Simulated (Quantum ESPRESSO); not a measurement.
## Relax calculation, with input and output: Ba (part 1 of 2)

- system: Ba (2 atoms in the cell)
- method: Kohn-Sham DFT of a periodic cell, SOGGA, spin-orbit coupling, PseudoDojo 0.4 FR PBE standard (Quantum ESPRESSO 7.5)

The structure derives from a Materials Project entry. The run did not end well.

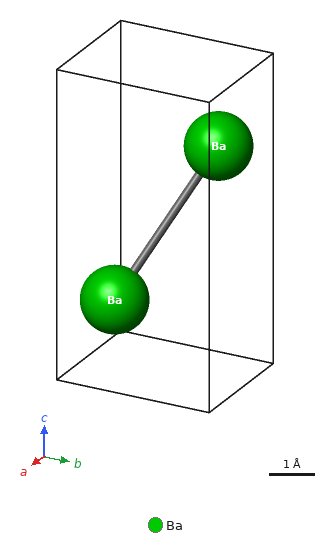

The input geometry (ball-and-stick view of the cell of the calculation, seen slightly off an axis). Near neighbours in the crystal (not all of them lie inside the picture): Ba has 8 Ba at 4.16 to 4.62 Å.

### Input
```
&CONTROL
  calculation = 'relax'
  prefix = 'pwscf'
  outdir = './tmp'
  pseudo_dir = './pseudo'
  tprnfor = .true.
  disk_io = 'low'
  nstep = 40
  forc_conv_thr = 0.0004
  etot_conv_thr = 1d-05
/
&SYSTEM
  ibrav = 0
  nat = 2
  ntyp = 1
  ecutwfc = 44
  nbnd = 32
  input_dft = 'XC-000I-000I-150L-130L-000I-000I'
  occupations = 'smearing'
  smearing = 'mp'
  degauss = 0.01469973
  noncolin = .true.
  lspinorb = .true.
/
&ELECTRONS
  conv_thr = 4d-10
  electron_maxstep = 120
  mixing_beta = 0.5
/
&IONS
  ion_dynamics = 'bfgs'
/
ATOMIC_SPECIES
Ba   137.3270 Ba.upf
CELL_PARAMETERS angstrom
   3.5917737300   -2.5169042300    0.0000000000
   3.5917737300    2.5169042300    0.0000000000
   0.0000000000    0.0000000000    7.1900451800
ATOMIC_POSITIONS crystal
Ba     0.2593470000    0.7502000000    0.7157980000
Ba     0.7263190000    0.2649780000    0.2433760000
K_POINTS automatic
4 4 2 0 0 0
```

Command:
```bash
OMP_NUM_THREADS=1 pw.x -in pw.in > pw.out
```

### What the program printed
```
This program is part of the open-source Quantum ESPRESSO suite
     for quantum simulation of materials; please cite
         "P. Giannozzi et al., J. Phys.:Condens. Matter 21 395502 (2009);
         "P. Giannozzi et al., J. Phys.:Condens. Matter 29 465901 (2017);
         "P. Giannozzi et al., J. Chem. Phys. 152 154105 (2020);
          URL
     in publications or presentations arising from this work. More details at

     IMPORTANT: XC functional enforced from input :
     Exchange-correlation= XC-000I-000I-150L-130L-000I-000I
                           (   0   0 150 130   0   0   0)
     Any further DFT definition will be discarded
     Please, verify this is what you really want

     G-vector sticks info
     --------------------
     sticks:   dense  smooth     PW     G-vecs:    dense   smooth      PW
     Sum         913     913    265                34621    34621    5511

     Using Slab Decomposition

     bravais-lattice index     =            0
     lattice parameter (alat)  =       8.2880  a.u.
     unit-cell volume          =     877.2712 (a.u.)^3
     number of atoms/cell      =            2
     number of atomic types    =            1
     number of electrons       =        20.00
     number of Kohn-Sham states=           32
     kinetic-energy cutoff     =      44.0000  Ry
     charge density cutoff     =     176.0000  Ry
     scf convergence threshold =      4.0E-10
     mixing beta               =       0.5000
     number of iterations used =            8  plain     mixing
     energy convergence thresh.=      1.0E-05
     force convergence thresh. =      4.0E-04
     Exchange-correlation= XC-000I-000I-150L-130L-000I-000I
                           (   0   0 150 130   0   0   0)
     nstep                     =           40

     Non magnetic calculation with spin-orbit

     celldm(1)=   8.288048  celldm(2)=   0.000000  celldm(3)=   0.000000
     celldm(4)=   0.000000  celldm(5)=   0.000000  celldm(6)=   0.000000

     crystal axes: (cart. coord. in units of alat)
               a(1) = (   0.818947  -0.573870   0.000000 )
               a(2) = (   0.818947   0.573870   0.000000 )
               a(3) = (   0.000000   0.000000   1.639375 )

     reciprocal axes: (cart. coord. in units 2 pi/alat)
               b(1) = (  0.610540 -0.871278  0.000000 )
               b(2) = (  0.610540  0.871278 -0.000000 )
               b(3) = ( -0.000000  0.000000  0.609989 )

     PseudoPot. # 1 for Ba read from file:
     Ba.upf
     Pseudo is Norm-conserving + core correction, Zval = 10.0
     Generated using ONCVPSP code by D. R. Hamann
     Using radial grid of 1958 points, 10 beta functions with:
                l(1) =   0
                l(2) =   0
                l(3) =   1
                l(4) =   1
                l(5) =   1
                l(6) =   1
                l(7) =   2
                l(8) =   2
                l(9) =   2
               l(10) =   2

     atomic species   valence    mass     pseudopotential
     Ba               10.00   137.32700     Ba( 1.00)

     No symmetry found

   Cartesian axes

     site n.     atom                  positions (alat units)
         1        Ba     tau(   1) = (   0.8267651   0.2816857   1.1734612  )
         2        Ba     tau(   2) = (   0.8118193  -0.2647496   0.3989845  )

     number of k points=    20  Methfessel-Paxton smearing, width (Ry)=  0.0147
                       cart. coord. in units 2pi/alat
        k(    1) = (   0.0000000   0.0000000   0.0000000), wk =   0.0312500
        k(    2) = (   0.0000000   0.0000000  -0.3049943), wk =   0.0312500
        k(    3) = (   0.1526351   0.2178195   0.0000000), wk =   0.0625000
        k(    4) = (   0.1526351   0.2178195  -0.3049943), wk =   0.0625000
        k(    5) = (  -0.3052702  -0.4356389   0.0000000), wk =   0.0312500
        k(    6) = (  -0.3052702  -0.4356389  -0.3049943), wk =   0.0312500
        k(    7) = (   0.3052702   0.0000000   0.0000000), wk =   0.0625000
        k(    8) = (   0.3052702   0.0000000  -0.3049943), wk =   0.0625000
        k(    9) = (  -0.1526351  -0.6534584   0.0000000), wk =   0.0625000
        k(   10) = (  -0.1526351  -0.6534584  -0.3049943), wk =   0.0625000
        k(   11) = (   0.0000000  -0.4356389   0.0000000), wk =   0.0625000
        k(   12) = (   0.0000000  -0.4356389  -0.3049943), wk =   0.0625000
        k(   13) = (  -0.6105404   0.0000000   0.0000000), wk =   0.0312500
        k(   14) = (  -0.6105404   0.0000000  -0.3049943), wk =   0.0312500
        k(   15) = (  -0.1526351   0.2178195   0.0000000), wk =   0.0625000
        k(   16) = (  -0.1526351   0.2178195   0.3049943), wk =   0.0625000
        k(   17) = (   0.3052702  -0.4356389   0.0000000), wk =   0.0312500
        k(   18) = (   0.3052702  -0.4356389   0.3049943), wk =   0.0312500
        k(   19) = (   0.1526351  -0.6534584   0.0000000), wk =   0.0625000
        k(   20) = (   0.1526351  -0.6534584   0.3049943), wk =   0.0625000

     Dense  grid:    34621 G-vectors     FFT dimensions: (  36,  36,  60)

     WARNING: libxc functional with ID  130 depends
      on external parameters: check the user_guide of
      QE if you need to modify them or to check their
      default values.

     Initial potential from superposition of free atoms

     starting charge      19.9668, renormalised to      20.0000
     Starting wfcs are   20 randomized atomic wfcs +   12 random wfcs

     Self-consistent Calculation

     iteration #  1     ecut=    44.00 Ry     beta= 0.50
     Davidson diagonalization with overlap
     ethr =  1.00E-02,  avg # of iterations =  8.4

     Threshold (ethr) on eigenvalues was too large:
     Diagonalizing with lowered threshold

     Davidson diagonalization with overlap
     ethr =  5.88E-05,  avg # of iterations = 10.3

     total energy              =    -111.98649119 Ry
     estimated scf accuracy    <       0.01103026 Ry

     iteration #  2     ecut=    44.00 Ry     beta= 0.50
     Davidson diagonalization with overlap
     ethr =  5.52E-05,  avg # of iterations =  2.0

     total energy              =    -111.98784042 Ry
     estimated scf accuracy    <       0.01551661 Ry

     iteration #  3     ecut=    44.00 Ry     beta= 0.50
     Davidson diagonalization with overlap
     ethr =  5.52E-05,  avg # of iterations =  1.9

     total energy              =    -111.99022415 Ry
     estimated scf accuracy    <       0.00029767 Ry

     iteration #  4     ecut=    44.00 Ry     beta= 0.50
     Davidson diagonalization with overlap
     ethr =  1.49E-06,  avg # of iterations =  6.2

     total energy              =    -111.99026500 Ry
     estimated scf accuracy    <       0.00003269 Ry

     iteration #  5     ecut=    44.00 Ry     beta= 0.50
     Davidson diagonalization with overlap
     ethr =  1.63E-07,  avg # of iterations =  1.9

     total energy              =    -111.99027042 Ry
     estimated scf accuracy    <       0.00000245 Ry

     iteration #  6     ecut=    44.00 Ry     beta= 0.50
     Davidson diagonalization with overlap
     ethr =  1.22E-08,  avg # of iterations =  2.5

     total energy              =    -111.99027065 Ry
     estimated scf accuracy    <       0.00000041 Ry

     iteration #  7     ecut=    44.00 Ry     beta= 0.50
     Davidson diagonalization with overlap
     ethr =  2.05E-09,  avg # of iterations =  2.5

     total energy              =    -111.99027078 Ry
     estimated scf accuracy    <       0.00000006 Ry

     iteration #  8     ecut=    44.00 Ry     beta= 0.50
     Davidson diagonalization with overlap
     ethr =  3.08E-10,  avg # of iterations =  1.9

     total energy              =    -111.99027077 Ry
     estimated scf accuracy    <       0.00000004 Ry

     iteration #  9     ecut=    44.00 Ry     beta= 0.50
     Davidson diagonalization with overlap
     ethr =  2.12E-10,  avg # of iterations =  2.0

     End of self-consistent calculation

          k = 0.0000 0.0000 0.0000 (  4325 PWs)   bands (ev):

   -23.1814 -23.1814 -23.1383 -23.1383  -9.8054  -9.8054  -9.6381  -9.6381
    -7.9058  -7.9058  -7.6237  -7.6237  -7.5559  -7.5559  -7.5450  -7.5450
     2.8150   2.8150   4.6799   4.6799   6.2881   6.2881   6.6200   6.6200
     7.3626   7.3626   7.3830   7.3830   7.4612   7.4612   8.6848   8.6850

          k = 0.0000 0.0000-0.3050 (  4312 PWs)   bands (ev):

   -23.1693 -23.1693 -23.1505 -23.1505  -9.7472  -9.7472  -9.6931  -9.6931
    -7.7892  -7.7892  -7.6861  -7.6861  -7.6019  -7.6019  -7.5738  -7.5738
     3.7344   3.7344   3.8480   3.8480   6.3998   6.3998   6.6158   6.6158
     6.8860   6.8860   6.9930   6.9930   8.2640   8.2641   8.4118   8.4119

          k = 0.1526 0.2178 0.0000 (  4314 PWs)   bands (ev):

   -23.1655 -23.1655 -23.1345 -23.1345  -9.8145  -9.8145  -9.7012  -9.7012
    -7.8972  -7.8972  -7.7122  -7.7122  -7.6729  -7.6729  -7.5819  -7.5819
     3.6001   3.6001   5.4166   5.4166   6.0879   6.0879   6.2094   6.2094
     6.8367   6.8367   6.8756   6.8756   8.2235   8.2235   8.2904   8.2905

          k = 0.1526 0.2178-0.3050 (  4328 PWs)   bands (ev):

   -23.1568 -23.1568 -23.1433 -23.1433  -9.7782  -9.7782  -9.7412  -9.7412
    -7.8394  -7.8394  -7.7882  -7.7882  -7.6280  -7.6280  -7.6061  -7.6060
     4.3430   4.3430   4.3925   4.3925   6.2428   6.2428   6.4192   6.4192
     6.4797   6.4797   6.6400   6.6400   8.3740   8.3740   8.4593   8.4593

          k =-0.3053-0.4356 0.0000 (  4324 PWs)   bands (ev):

   -23.1436 -23.1436 -23.1366 -23.1366  -9.8053  -9.8053  -9.7896  -9.7896
    -7.8856  -7.8856  -7.8614  -7.8614  -7.6711  -7.6711  -7.6559  -7.6559
     5.0638   5.0638   5.1196   5.1196   5.9849   5.9849   6.0694   6.0694
     6.3804   6.3804   6.4776   6.4776   8.4406   8.4406   8.7051   8.7051

          k =-0.3053-0.4356-0.3050 (  4328 PWs)   bands (ev):

   -23.1418 -23.1418 -23.1385 -23.1385  -9.8059  -9.8059  -9.7995  -9.7995
    -7.9078  -7.9078  -7.8981  -7.8981  -7.6232  -7.6232  -7.6200  -7.6200
     4.6887   4.6887   4.6888   4.6888   6.2194   6.2194   6.2649   6.2649
     6.7048   6.7048   6.7235   6.7235   8.7188   8.7189   8.7737   8.7737

          k = 0.3053 0.0000 0.0000 (  4306 PWs)   bands (ev):

   -23.1619 -23.1619 -23.1239 -23.1239  -9.8398  -9.8398  -9.7168  -9.7168
    -7.9057  -7.9057  -7.7598  -7.7598  -7.7350  -7.7350  -7.5818  -7.5818
     3.7968   3.7968   5.3493   5.3493   5.7133   5.7133   6.6944   6.6944
     6.7590   6.7590   7.3192   7.3192   7.4262   7.4262   8.5045   8.5060

          k = 0.3053 0.0000-0.3050 (  4300 PWs)   bands (ev):

   -23.1513 -23.1513 -23.1345 -23.1345  -9.7973  -9.7973  -9.7562  -9.7562
    -7.8179  -7.8179  -7.7684  -7.7684  -7.7330  -7.7330  -7.6784  -7.6784
     4.5831   4.5831   4.6447   4.6447   6.2173   6.2173   6.3879   6.3879
     7.2336   7.2336   7.3423   7.3424   7.4508   7.4508   7.6120   7.6120

          k =-0.1526-0.6535 0.0000 (  4335 PWs)   bands (ev):

   -23.1449 -23.1449 -23.1211 -23.1211  -9.8471  -9.8471  -9.7853  -9.7853
    -7.9057  -7.9057  -7.8516  -7.8516  -7.7879  -7.7879  -7.6507  -7.6507
     5.0181   5.0181   5.4657   5.4657   5.5089   5.5089   6.1583   6.1583
     6.2201   6.2201   7.0883   7.0883   8.3898   8.3898   8.8326   8.8326

          k =-0.1526-0.6535-0.3050 (  4326 PWs)   bands (ev):

   -23.1384 -23.1384 -23.1277 -23.1277  -9.8285  -9.8285  -9.8067  -9.8067
    -7.9075  -7.9075  -7.8833  -7.8833  -7.7217  -7.7217  -7.6793  -7.6793
     5.2499   5.2499   5.2725   5.2725   5.9485   5.9485   6.0160   6.0160
     6.5858   6.5858   6.6178   6.6178   8.0015   8.0015   8.0274   8.0274

          k = 0.0000-0.4356 0.0000 (  4320 PWs)   bands (ev):

   -23.1448 -23.1448 -23.1355 -23.1355  -9.8100  -9.8100  -9.7753  -9.7753
    -7.8351  -7.8351  -7.8062  -7.8062  -7.7531  -7.7531  -7.7024  -7.7024
     4.6413   4.6413   5.9158   5.9158   6.0754   6.0754   6.1274   6.1274
     6.3937   6.3937   7.3090   7.3090   7.4095   7.4095   8.4078   8.4079

          k = 0.0000-0.4356-0.3050 (  4320 PWs)   bands (ev):

   -23.1422 -23.1422 -23.1381 -23.1381  -9.8030  -9.8030  -9.7915  -9.7915
    -7.8801  -7.8801  -7.8651  -7.8651  -7.6709  -7.6709  -7.6587  -7.6587
     5.1009   5.1009   5.1084   5.1084   5.9407   5.9407   6.1111   6.1111
     6.4049   6.4049   6.4245   6.4245   8.4479   8.4479   8.7111   8.7111

          k =-0.6105 0.0000 0.0000 (  4376 PWs)   bands (ev):

   -23.1423 -23.1423 -23.1094 -23.1094  -9.8785  -9.8785  -9.7990  -9.7990
    -7.9011  -7.9011  -7.8983  -7.8983  -7.8817  -7.8817  -7.6151  -7.6151
     4.6908   4.6908   5.0656   5.0656   5.0859   5.0859   6.3076   6.3076
     6.6722   6.6722   8.6213   8.6213   9.0577   9.0577   9.5046   9.5048

          k =-0.6105 0.0000-0.3050 (  4304 PWs)   bands (ev):

   -23.1333 -23.1333 -23.1185 -23.1185  -9.8505  -9.8505  -9.8226  -9.8226
    -7.8998  -7.8998  -7.8997  -7.8997  -7.8009  -7.8009  -7.7122  -7.7122
     5.3398   5.3398   5.3410   5.3410   5.6444   5.6444   5.8085   5.8085
     7.1243   7.1243   7.2122   7.2122   7.6524   7.6524   7.6533   7.6533

          k =-0.1526 0.2178 0.0000 (  4314 PWs)   bands (ev):

   -23.1656 -23.1656 -23.1345 -23.1345  -9.8147  -9.8147  -9.7010  -9.7010
    -7.8972  -7.8972  -7.7124  -7.7124  -7.6736  -7.6736  -7.5809  -7.5809
     3.5994   3.5994   5.4133   5.4133   6.0858   6.0858   6.2047   6.2047
     6.8419   6.8419   6.8903   6.8903   8.2069   8.2069   8.2976   8.2977

          k =-0.1526 0.2178 0.3050 (  4328 PWs)   bands (ev):

   -23.1568 -23.1568 -23.1433 -23.1433  -9.7782  -9.7782  -9.7410  -9.7410
    -7.8392  -7.8392  -7.7879  -7.7879  -7.6286  -7.6286  -7.6059  -7.6059
     4.3430   4.3430   4.3927   4.3927   6.2400   6.2400   6.3953   6.3953
     6.5010   6.5010   6.6465   6.6465   8.3850   8.3850   8.4652   8.4652

          k = 0.3053-0.4356 0.0000 (  4324 PWs)   bands (ev):

   -23.1443 -23.1443 -23.1360 -23.1360  -9.8076  -9.8076  -9.7873  -9.7873
    -7.8863  -7.8863  -7.8606  -7.8606  -7.6791  -7.6791  -7.6477  -7.6477
     5.0322   5.0322   5.1488   5.1488   5.9130   5.9130   6.1489   6.1489
     6.3666   6.3666   6.4908   6.4908   8.5191   8.5191   8.6130   8.6130

          k = 0.3053-0.4356 0.3050 (  4328 PWs)   bands (ev):
```

The SOGGA relaxation with spin-orbit coupling behind this (2 atoms in its input) was stopped at its time limit after 21 min of wall time on one thread of Intel Xeon Platinum 8581C (Emerald Rapids). The host was shared with other jobs.
